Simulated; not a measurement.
# Mending a geometry relaxation on Ti$_{12}$Cl

System: Ti$_{12}$Cl (slab, 13 atoms in the cell).
Method of the first run: DFT, PBE, plane waves, PAW, PAW set soft_1.

The structure derives from an entry of the Crystallography Open Database. The input holds or restrains some coordinates. Text and figures count atoms from 1; the logs count them from 0 in places.

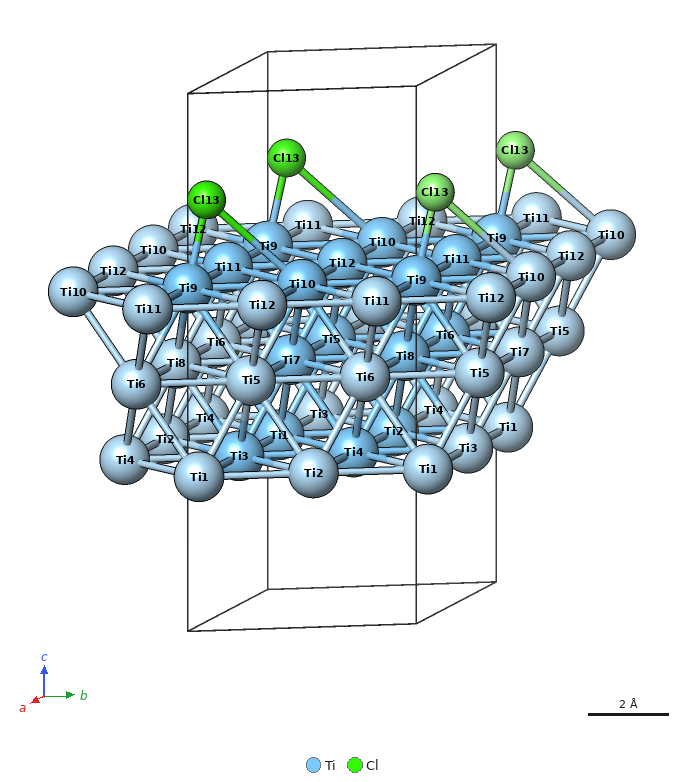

Figure 1. The input geometry (ball-and-stick view of the cell of the calculation, with the vacuum cut short, seen slightly off an axis; neighbours outside the cell are drawn fainter; atoms are numbered from 1 in the order of the input).

Input, the first run:
```yaml
crystal:
  lattice:
    - [5.815089385, 0.0, 0.0]
    - [-2.9075446925, 5.0360151327, 0.0]
    - [0.0, 0.0, 19.993525882]
  atoms:
    - { symbol: Ti, position: [0.3333333333, 0.1666666667, 0.2000647621] }
    - { symbol: Ti, position: [0.3333333333, 0.6666666667, 0.2000647621] }
    - { symbol: Ti, position: [0.8333333333, 0.1666666667, 0.2000647621] }
    - { symbol: Ti, position: [0.8333333333, 0.6666666667, 0.2000647621] }
    - { symbol: Ti, position: [0.1666666667, 0.3333333333, 0.3124429305] }
    - { symbol: Ti, position: [0.1666666667, 0.8333333333, 0.3124429305] }
    - { symbol: Ti, position: [0.6666666667, 0.3333333333, 0.3124429305] }
    - { symbol: Ti, position: [0.6666666667, 0.8333333333, 0.3124429305] }
    - { symbol: Ti, position: [0.0, 0.0, 0.4248138088] }
    - { symbol: Ti, position: [0.0, 0.5, 0.4248138088] }
    - { symbol: Ti, position: [0.5, 0.0, 0.4248138088] }
    - { symbol: Ti, position: [0.5, 0.5, 0.4248138088] }
    - { symbol: Cl, position: [0.0, 0.0833333333, 0.5365236842] }
basis:
  ecutwfc: 420
kpoints:
  mp_grid: { grid: [6, 6, 1] }
hamiltonian:
  xc: pbe
  pseudopotentials: { kind: paw, paw: { folder: soft_1 } }
scf:
  occupations: { method: gaussian, width: 0.1 }
  mixing: { algorithm: broyden, beta: 1.5, ndim: 1, preconditioner: none }
  max_iter: 80
output:
  forces: true
  eigenvalues: true
relax:
  adjacent_minimum: "off"
  f_tol: 0.025
  max_steps: 16
  constraints:
    - { sites: [0, 1, 2, 3, 4, 5, 6, 7, 8, 9, 10, 11] }
    - { sites: [12], fix: xy }
efield:
  axis: 3
  dipole_correction: true
  ramp_width: 0.04
```

Command:
```bash
dft run input.yaml --threads 2 --pin off --max-ram 6144MiB --backend cpu --events-out ev --progress --plain --runs-dir out
```

Hardware: 2 threads of Intel Xeon (Granite Rapids), 32 GiB of memory available, shared host.

Output (the first run):
```
Error: invalid value for `scf.mixing.beta`: must be finite and in (0, 1]; got 1.5
```

**Diagnose this run and give a change of the input that cures it.**

A setting was made wrong on purpose: mixing far too strong (`scf.mixing`). Undamped mixing lets the charge slosh. The program refused the input: “invalid value for `scf.mixing.beta`: must be finite and in (0, 1]; got 1.5”

A run of the same system that converges differs from this input as follows (lines with − go, lines with + come):
```diff
-  mixing: { algorithm: broyden, beta: 1.5, ndim: 1, preconditioner: none }
-  max_iter: 80
```

Output, shortened to warnings, some set-up lines, iterations and results (the second run):
```
Basis set: ecut = 420 eV, 11479 PW (Γ), exchange–correlation on 80×80×270 points (8 copies of the dense FFT grid, shifted against one another)
Symmetry: 1 space group operations
k-points: 20 of 36 (time reversal used)
Initial density: superposition of atomic densities (neutral atoms: chi_scale 0, normalization atom)
[...]
SCF iter   1: F=—  HF=-31083.463639 eV  |F-HF|=—  |Δ(HF+E_count)|=         —  Δρ=5.88e-2  dr2=1.66e2  ethr=3.10e-3  p=-0.000 e·Å  D=-1.45e-6 V/Å  ΔV_dip=0.00 eV  …
SCF iter   2: F=—  HF=-31078.586035 eV  |F-HF|=—  |Δ(HF+E_count)|=    4.88e0  Δρ=5.30e-2  dr2=1.50e2  ethr=3.10e-3  p=0.241 e·Å  D=7.44e-2 V/Å  ΔV_dip=-1.49 eV  …
SCF iter   3: F=—  HF=-31070.689309 eV  |F-HF|=—  |Δ(HF+E_count)|=    7.90e0  Δρ=8.55e-3  dr2=1.27e0  ethr=3.10e-3  p=0.068 e·Å  D=2.11e-2 V/Å  ΔV_dip=-0.42 eV  …
SCF iter   4: F=—  HF=-31070.650052 eV  |F-HF|=—  |Δ(HF+E_count)|=   3.93e-2  Δρ=3.29e-3  dr2=1.93e-1  ethr=8.38e-4  p=0.041 e·Å  D=1.26e-2 V/Å  ΔV_dip=-0.25 eV  …
SCF iter   5: F=—  HF=-31070.658680 eV  |F-HF|=—  |Δ(HF+E_count)|=   8.63e-3  Δρ=1.82e-3  dr2=3.93e-2  ethr=1.27e-4  p=0.033 e·Å  D=1.02e-2 V/Å  ΔV_dip=-0.20 eV  …
[... 17 lines ...]
SCF iter   4: F=—  HF=-31070.659918 eV  |F-HF|=—  |Δ(HF+E_count)|=   5.13e-7  Δρ=6.03e-6  dr2=1.29e-6  ethr=3.46e-9  p=0.028 e·Å  D=8.79e-3 V/Å  ΔV_dip=-0.18 eV  …
SCF iter   5: F=—  HF=-31070.659918 eV  |F-HF|=—  |Δ(HF+E_count)|=   5.47e-8  Δρ=4.18e-6  dr2=2.44e-7  ethr=8.53e-10  p=0.029 e·Å  D=8.81e-3 V/Å  ΔV_dip=-0.18 eV  …
SCF iter   6: F=-31070.659918 eV  HF=-31070.659918 eV  |F-HF|=4.26e-10  |Δ(HF+E_count)|=   3.93e-9  Δρ=7.26e-7  dr2=5.14e-9  ethr=6.62e-11  p=0.029 e·Å  D=8.82e-3 V/Å  …
SCF 3 converged in 6 iterations: F = -31070.659918 eV  dr2 = 5.14e-9
relax step   3: F+E_penalty+E_count = -31070.65991771 eV  Δ(F+E_penalty+E_count) = -4.266e-5 eV  max|allowed force component| = 4.191e-5 eV/Å  Δτ_max = 0.0030 Å  (6 SCF …
SCF converged after 6 iterations
Free energy (F): -31070.659918 eV
Harris-Foulkes:  -31070.659918 eV  (|F-HF|=4.26e-10)
Internal energy: -31070.527504 eV  (E = F + TS)
E sigma→0 (E₀):  -31070.593711 eV
Entropy (-TS):   -0.132414 eV (-10.186 meV/atom)
Fermi energy:    2.372611 eV
Dipole field:    D = 0.008824 V/Å  (p = 0.028553 e·Å, saw-weighted, corrected)
Work function:   Φ+ = 4.4060 eV   Φ− = 4.5824 eV
Levels:          The Fermi level and band energies are counted from a zero that moves with the ramp; work functions are not
--- Per-component energies (eV) ---
  E_band       = -3503.371565
  E_kinetic    = 3531.960383
  E_local      = -108664.040287  (includes V_loc(G=0)·N_el)
  E_nonlocal   = 763.359593
  E_hartree    = 52408.047670
  E_xc         = -1496.329746
  E_vxc        = -1854.989767  (∫ρ·V_xc dr)
  E_paw        = -13169.318380  (= ΣΔE_a)
  E_vpaw       = -2096.967343  (= ΣTr[D̂ρ^β])
  E_aug_tail   = -0.000844  (compensation charges beyond the density's cutoff)
  E_efield     = 0.000126  (sawtooth field / dipole correction)
  E_vefield    = 1.212122  (∫n·V_field dr)
  E_ewald      = 35555.793981
  E_smearing   = -0.132414  (= −TS)
  E_closure    = -0.000000  (closes the sum)
  Σ components = -31070.659918   (vs F -31070.659918, Δ=0.00e0)
--- Forces (eV/Å), atoms counted from 1 ---
  atom   1  Ti     0.01699527     0.02672681     0.03975980
  atom   2  Ti     0.00021417    -0.00748446     0.10120990
  atom   3  Ti    -0.01390305     0.02255433     0.03525175
  atom   4  Ti    -0.00280235    -0.03605809     0.04642540
  atom   5  Ti     0.00037501     0.12281126    -0.21845254
  atom   6  Ti     0.11089675    -0.06997272    -0.37077534
  atom   7  Ti    -0.00731587     0.01626788     0.01702667
  atom   8  Ti    -0.11855419    -0.07917084    -0.31343814
  atom   9  Ti     0.30124169    -0.33732321     0.91517158
  atom  10  Ti    -0.07257739     0.18564729     0.00555613
  atom  11  Ti    -0.14519609    -0.18366076    -0.15544559
  atom  12  Ti     0.15112198    -0.01156985    -0.10233747
  atom  13  Cl    -0.22049846     0.35123516     0.00004191
  max |Σ_I F_I| component: 5.94e-6 eV/Å
--- Relaxed structure (3 steps of the walk, 3 accepted, 0 SCFs on fresh bases) ---
  F+E_penalty+E_count = -31070.65991771 eV   max|allowed force component| = 4.191e-5 eV/Å
  atoms:
    - { symbol: Ti, position: [0.3333333332999999, 0.16666666669999997, 0.20006476209999996] }
    - { symbol: Ti, position: [0.3333333333, 0.6666666666999999, 0.20006476209999996] }
    - { symbol: Ti, position: [0.8333333332999999, 0.16666666669999997, 0.20006476209999996] }
    - { symbol: Ti, position: [0.8333333332999999, 0.6666666666999999, 0.20006476209999996] }
[...]
```

The two runs side by side:

| quantity | the first run | the second run |
| --- | --- | --- |
| outcome | refused | converged |
| free energy per atom (eV) | – | −2390.0508 |
| gap on the mesh (eV) | – | 0.00 |
| work function (eV) | – | 4.41 |
| largest force (eV/Å) | – | 1.021 |
| SCF iterations | – | 21 |
| irreducible k-points | – | 20 |

Notes on the second run: The cell holds an odd number of electrons but the run has no spin polarisation.
